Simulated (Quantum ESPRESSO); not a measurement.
# A series of single points on I

System: I (Im-3m, 1 atom in the cell).
Method: Kohn-Sham DFT of a periodic cell, PBE, SSSP 1.3 efficiency PBE, no spin polarisation (Quantum ESPRESSO 7.5).

The 7 runs differ only in the geometry, by an even scaling of the cell at fixed fractional positions. The structure derives from a Materials Project entry.

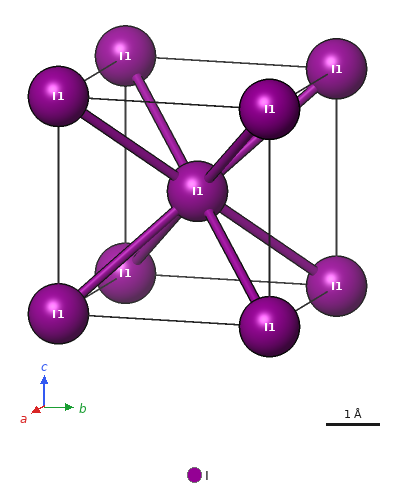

Figure 1. The structure of run 4 (ball-and-stick view of the cell 2 times as large as that of the calculation, set on its symmetry axes, seen slightly off an axis; atoms are numbered from 1 in the order of the input).

## Input of run 4
```
&CONTROL
  calculation = 'scf'
  prefix = 'pwscf'
  outdir = './tmp'
  pseudo_dir = './pseudo'
  tprnfor = .true.
  tstress = .true.
  disk_io = 'nowf'
/
&SYSTEM
  ibrav = 0
  nat = 1
  ntyp = 1
  ecutwfc = 55
  ecutrho = 440
  nbnd = 9
  occupations = 'smearing'
  smearing = 'fd'
  degauss = 0.00367493
/
&ELECTRONS
  conv_thr = 2d-10
  electron_maxstep = 120
  mixing_beta = 0.5
/
ATOMIC_SPECIES
I    126.9045 I.pbe-n-kjpaw_psl.0.2.UPF
CELL_PARAMETERS angstrom
  -2.0893754423    2.0893754423    2.0893754423
   2.0893754423   -2.0893754423    2.0893754423
   2.0893754423    2.0893754423   -2.0893754423
ATOMIC_POSITIONS crystal
I      0.0000000000    0.0000000000    0.0000000000
K_POINTS automatic
9 9 9 0 0 0
```

Command:
```bash
OMP_NUM_THREADS=1 pw.x -in pw.in > pw.out
```

Run 3 differs from it as follows:
```diff
-  -2.0893754423    2.0893754423    2.0893754423
-   2.0893754423   -2.0893754423    2.0893754423
-   2.0893754423    2.0893754423   -2.0893754423
+  -2.0753523658    2.0753523658    2.0753523658
+   2.0753523658   -2.0753523658    2.0753523658
+   2.0753523658    2.0753523658   -2.0753523658
```

## Results, with one run withheld

```csv
run,volume per atom (Å³),"free energy per atom, from the lowest run given (meV)",pressure (GPa)
1,34.296,6.61,1.31
2,35.025,1.93,0.70
3,35.755,?,?
4,36.485,0.00,−0.29
5,37.214,2.14,−0.70
6,37.944,6.03,−1.05
7,38.674,11.42,−1.36
```

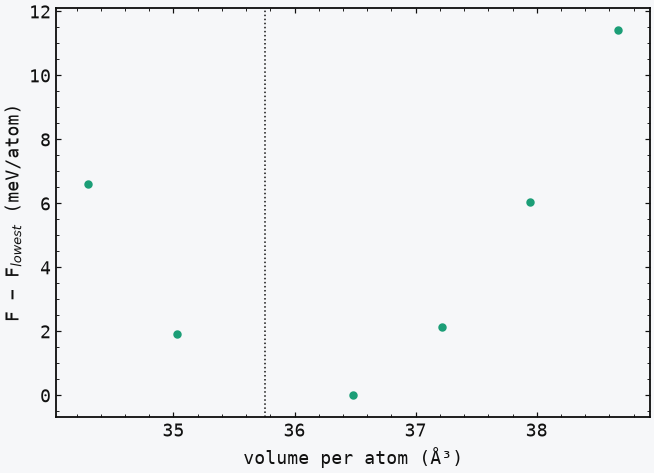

Figure 2. Free energy per atom of the runs given; the dotted line marks run 3.

Estimate the energy of run 3 from the others.

A cubic polynomial in V^(−2/3) (the Birch–Murnaghan form), fitted to the 6 runs given, misses them by under 0.01 meV per atom. With x = V^(−2/3) − 0.09080 Å⁻², it reads F = 0.11071 − 1137.1 x + 6.8502e+05 x² + 6.1226e+06 x³ (meV per atom). At run 3 it gives −0.17 meV per atom, and the run itself gives −0.17. The slope of the fit gives a pressure −dF/dV of 0.20 GPa there, and the run prints 0.17 GPa. The fit has its minimum at 36.059 Å³ per atom, where V d²F/dV² gives 23.2 GPa: the bulk modulus at this level, since symmetry fixes the shape and the positions.

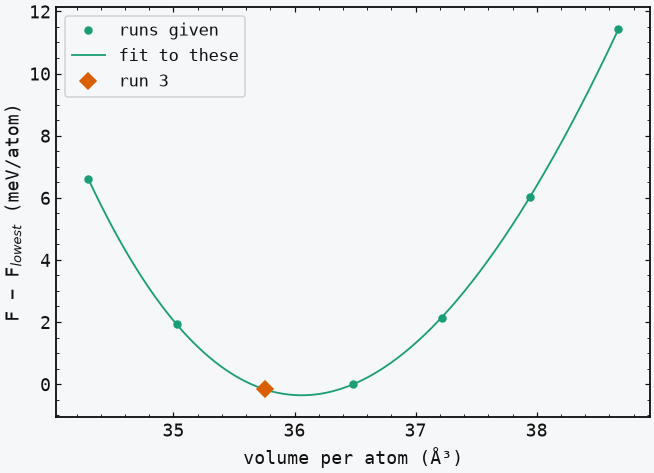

Figure 3. The fit and the withheld run.

## Some lines of the output (run 3)
```
[...]
     unit-cell volume          =     241.2860 (a.u.)^3
     number of k points=    35  Fermi-Dirac smearing, width (Ry)=  0.0037
     total energy              =    -378.87882311 Ry
     total energy              =    -378.87889128 Ry
     total energy              =    -378.87890398 Ry
     total energy              =    -378.87890463 Ry
     total energy              =    -378.87890468 Ry
     the Fermi energy is     4.7724 ev
!    total energy              =    -378.87890468 Ry
     The total energy is F=E-TS. E is the sum of the following terms:
     Computing stress (Cartesian axis) and pressure
          total   stress  (Ry/bohr**3)                   (kbar)     P=        1.75
```

Notes: The cell holds an odd number of electrons but the run has no spin polarisation, so it comes out as a metal.

Cost: 7 timed runs behind this (PBE single point) took 4.8 to 6.8 s of wall time each (median 6.3 s), on one thread of Intel Xeon Platinum 8488C (Sapphire Rapids). The hosts were shared with other jobs, which can slow a run.
